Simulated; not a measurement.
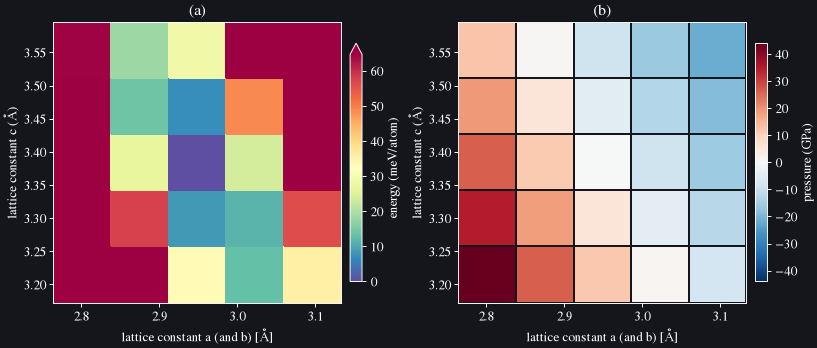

TiRh (P4/mmm, No. 123; 2 atoms in the cell). The energy is mapped over the lattice constants a and c of the conventional cell. First axis: lattice constant a (and b). Second axis: lattice constant c. Nothing is relaxed (symmetry fixes all fractional coordinates). The scan uses a 5 × 5 grid. Points are written as (first, second). Energies are in meV/atom, from the lowest grid point. Level of theory: DFT r2SCAN, scalar-relativistic, plane waves, PAW. Settings: cutoff 520 eV, k-mesh 16×16×14 in the order of the run's cell vectors, methfessel-paxton smearing 0.2 eV, no spin polarisation.

Panel (a) is the energy; panel (b) is the computed pressure, in GPa.

In the figure: one coloured cell a grid point, one colour for all values above the top of the scale.

How does the pressure vary over the map, and what is it at the lowest grid point?

It runs from −22 GPa at (3.096 Å, 3.554 Å) to 44 GPa at (2.801 Å, 3.215 Å). At the lowest grid point, (2.949 Å, 3.384 Å), it is 0 GPa.

Time and hardware: the run behind this (2 atoms in its input) took 5 min on one thread of Intel Xeon 6975P-C (Granite Rapids). Command: `dft run input.yaml --threads 1 --pin off --max-ram 2048MiB --backend cpu --events-out ev --progress --plain --runs-dir out`. The host was shared, so the time is rough. The program was a development build.
